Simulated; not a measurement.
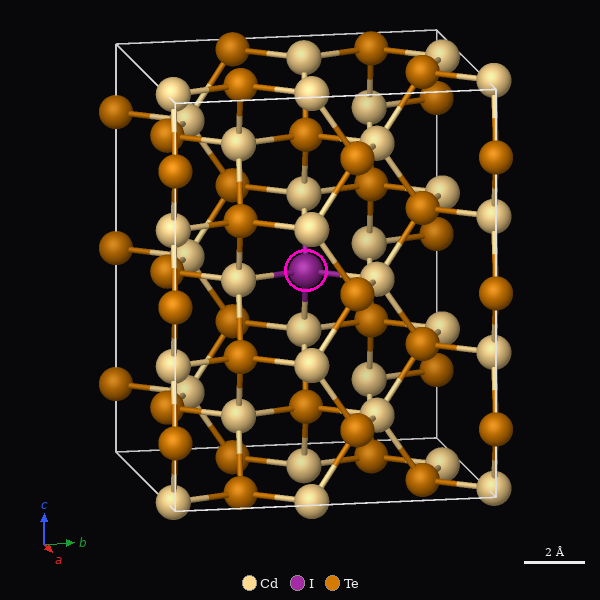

Drawn in the ball-and-stick manner and seen slightly off an axis. The parallelepiped is the supercell. The host is CdTe, in a cell of 48 sites, and the cell is neutral. A ring marks the defect's site.

Identify the point defect.

Iodine on a tellurium site (a substitutional impurity). It is bonded to four Cd in a tetrahedral arrangement at about 2.9 Å.

The starting point was a structure listed in the Materials Project, repeated into a supercell with a point defect put in. Earlier steps of the study may have refined or changed the cell and positions. It was set up as input for a calculation with the program.

Run time: the PBE relaxation behind this was stopped at its time limit after 12 min of wall time on 4 threads of Intel Xeon Platinum 8259CL (Skylake/Cascade Lake). Shared machine; development build.
